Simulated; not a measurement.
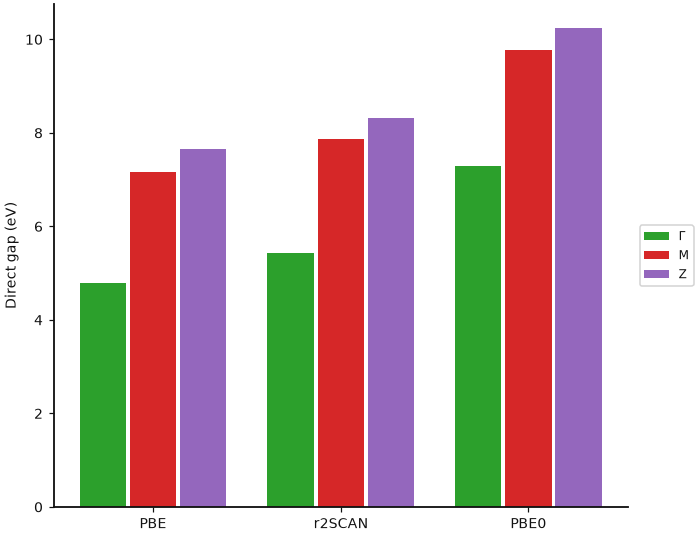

Direct gap at each named k point, by several methods on one cell of Al2O3, space group C2/c, 10 atoms in the primitive cell, relaxed with r2SCAN; a = 5.22 Å, b = 5.22 Å, c = 5.09 Å, α = 110.26°, β = 110.26°, γ = 66.28°. All runs are without spin-orbit coupling and carry no moments. In reduced coordinates of the cell that was run, M is (−0.5, 0, 0) and Z is (0, 0, 0.5). The cell is at 5 GPa in PBE.

```
method  program  Γ (eV)  M (eV)  Z (eV)
   PBE  unnamed    4.80    7.16    7.65
r2SCAN  unnamed    5.44    7.88    8.31
  PBE0  unnamed    7.30    9.78   10.24
```

Q: Estimate the HSE06 values. It was run as: HSE06, built-in PAW set, 4×4×4 k mesh, 420 eV cutoff, fixed occupations.

A: HSE06 screens off the long-range part of PBE0's exact exchange, so it lies between PBE and PBE0, here 0.75 eV under PBE0 at Γ. HSE06 gives 6.55 eV at Γ, 9.01 eV at M and 9.48 eV at Z, which is +1.75 eV from PBE at Γ.

Q: Does HSE06 open these direct gaps by one amount over PBE?

A: The shifts are +1.75 eV at Γ, +1.85 eV at M and +1.83 eV at Z, and at points that aren't plotted +1.83 eV (N), +1.87 eV (X) and +1.88 eV (L): over the named points that both runs hold, a spread of 0.12 eV on a mean of 1.83 eV, so one shift describes them well.

Q: How do the methods rank at Γ?

A: From low to high: PBE 4.80, r2SCAN 5.44, HSE06 6.55, PBE0 7.30 eV.

Settings. PBE: built-in PAW set, 6×6×6 k mesh, 420 eV cutoff, Fermi-Dirac smearing of 0.02 eV. r2SCAN: built-in PAW set, 6×6×6 k mesh, 500 eV cutoff, fixed occupations. PBE0: built-in PAW set, 4×4×4 k mesh, 420 eV cutoff, fixed occupations.

The usual form of Al2O3 is corundum. r2SCAN, HSE06 and PBE0: the PAW data sets were made with another functional. LDA, GGA and most meta-GGA functionals understate gaps. In reduced coordinates of the cell that was run, N is (−0.5, 0, −0.5), X is (−0.5, 0.5, 0) and L is (−0.5, −0.5, −0.5).

Wall times with 10 atoms in the input: PBE band structure, 5.3 s; r2SCAN single point, 8.8 s; HSE06 single point, 71 s; PBE0 single point, 71 s. They ran on 4 threads of Arm Neoverse V2. Launch command: `dft run input.yaml --threads 4 --pin off --max-ram 6451MiB --backend cpu --events-out ev --progress --plain --runs-dir out`. Each time covers all that its run computed. The hosts were shared with other jobs. The program was a development build.
